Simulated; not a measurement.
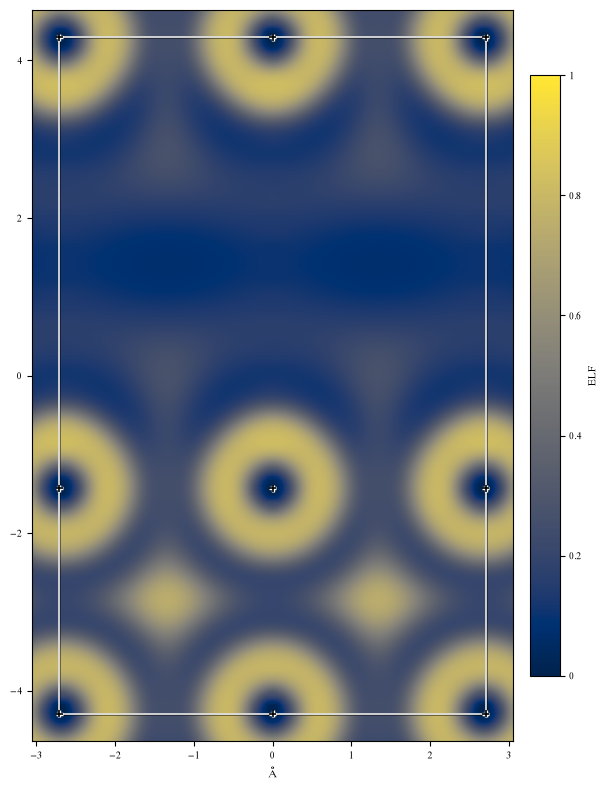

The electron localisation function on a plane through atoms (crosses mark nuclei in the plane).

These are results of DFT LDA, scalar-relativistic, plane waves, PAW, not measurements.

Candidates:
A. Zr, a = 4.96 Å, b = 5.42 Å, c = 8.59 Å, α = 90.00°, β = 90.00°, γ = 90.00°. Space group P6/mmm; a cell that goes back to a database of computed crystals (as listed there, or changed since), not necessarily the ambient phase.
B. Ti3Al5, a = 3.84 Å, b = 3.84 Å, c = 8.22 Å, α = 90.00°, β = 90.00°, γ = 90.00°. Space group P4/mmm; a cell that goes back to a database of computed crystals (as listed there, or changed since), not necessarily the ambient phase; computed without spin polarisation.
C. C, a = 4.23 Å, b = 2.44 Å, c = 3.63 Å, α = 90.37°, β = 113.61°, γ = 90.00°. Space group P-1; a structure from a database of computed crystals, not necessarily the ambient phase; changed on purpose from its base cell (strain +0.0150 x Voigt [0, 0, 0, 1, 0, 0], atoms carried along).

Which candidate gave the map?

Candidate A: Zr on the (100) plane of the calculation cell, which holds Zr. Zr–Zr (2.71 Å): the ELF is about 0.25 at the midpoint: no shared electron pair shows on this line. Zr–Zr (2.86 Å): the ELF is about 0.20 at the midpoint: no shared electron pair shows on this line.

Wall time of the runs: LDA single point (2 atoms), 6.6 s on one thread; LDA cell relaxation (2 runs, 8 atoms), 1.7 to 2.6 min each on 1 to 2 threads. They ran on Intel Xeon at 2.5 GHz (Skylake/Cascade Lake) or virtual AMD Turin (Zen 5). The times give a sense of scale, and aren't a controlled comparison. The hosts were shared, and the program was a development build.
